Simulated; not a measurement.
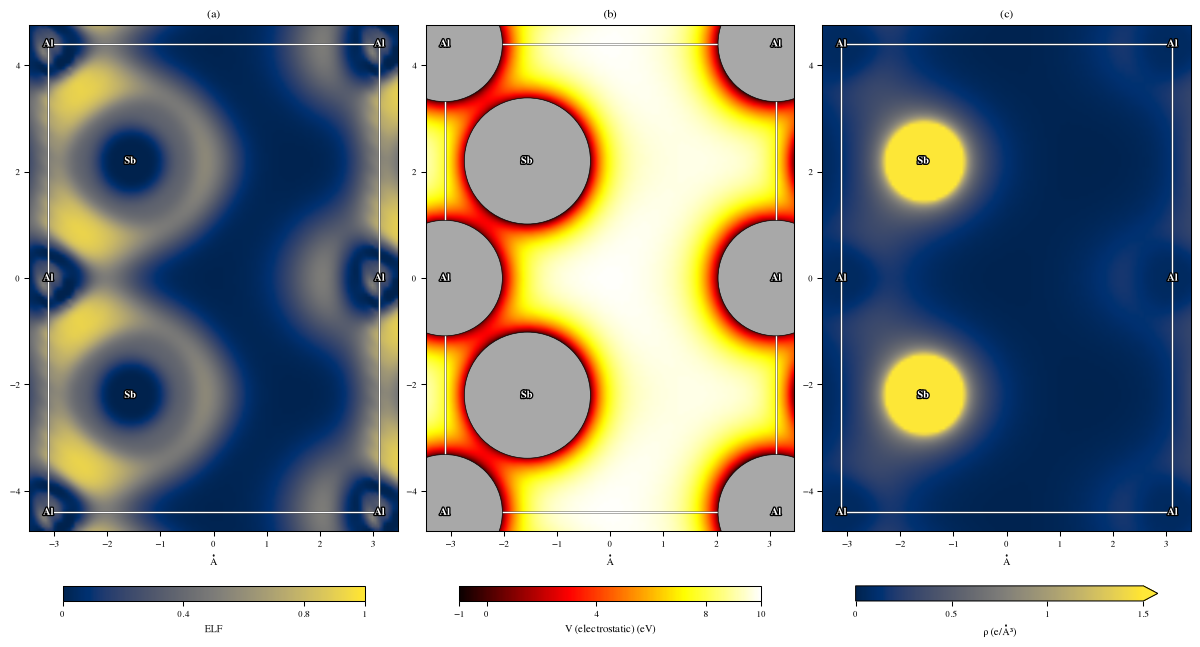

AlSb. (a) ELF; (b) electrostatic potential energy of an electron; (c) valence pseudo-density on the (011) plane of the conventional cell. Grey discs cover the atomic cores in the potential map.

Space group F-43m.

Method: DFT PBE, spin-orbit coupling, plane waves, PAW.

Core electrons are frozen (PAW), and the valence fields are smoothed inside the atomic spheres.

The calculation's input:

```
crystal:
  lattice:
    - [0.0, 3.1122438007, 3.1122438007]
    - [3.1122438007, 0.0, 3.1122438007]
    - [3.1122438007, 3.1122438007, 0.0]
  atoms:
    - { symbol: Al, position: [0.75, 0.75, 0.75] }
    - { symbol: Sb, position: [0.0, 0.0, 0.0] }
basis:
  ecutwfc: 420
kpoints:
  mp_grid: { grid: [8, 8, 8] }
  band_path:
    path:
      - [[0.0, 0.0, 0.0], [-0.5, -0.5, 0.0], [-0.375, -0.375, 0.25]]
      - [[-0.375, 0.0, 0.375], [0.0, 0.0, 0.0], [0.0, 0.0, 0.5], [-0.5, -0.25, 0.25], [-0.5, -0.5, 0.0]]
    npoints: 10
hamiltonian:
  xc: pbe
scf:
  occupations: { method: gaussian, width: 0.02 }
output:
  forces: true
  stress: true
  eigenvalues: true
  populations: true
  dos: { projected: true, de: 0.02 }
  bader: false
  write_density: true
  write_potential: true
  elf: true
  volumetric_format: npy
magnetization:
  noncollinear: true
  spin_orbit: true
```

Launched as:

```sh
dft run input.yaml --threads 1 --pin off --max-ram 3584MiB --backend cpu --events-out ev --progress --plain --runs-dir out
```

Below, planes, directions and counts refer to the conventional cell (a = 6.22 Å, b = 6.22 Å, c = 6.22 Å, α = 90.00°, β = 90.00°, γ = 90.00°).

### Read the bonding off the picture.

Atoms in the plane: Al and Sb.
Al–Sb (2.70 Å): the density is about 0.39 e/Å³ at the midpoint; the ELF peaks at about 0.90 between the atoms; a shared electron pair.
Between the atoms the lowest density in this plane is 0.01 e/Å³.
Outside the cores the potential energy rises away from the atoms and is highest about 2.7 Å from the nearest atoms; its zero is arbitrary.

The PBE single point with spin-orbit coupling behind this (2 atoms in its input) took 26 s of wall time on one thread of Arm Neoverse V1, with a peak memory of 0.44 GiB. The host was shared with other jobs. The program was a development build.
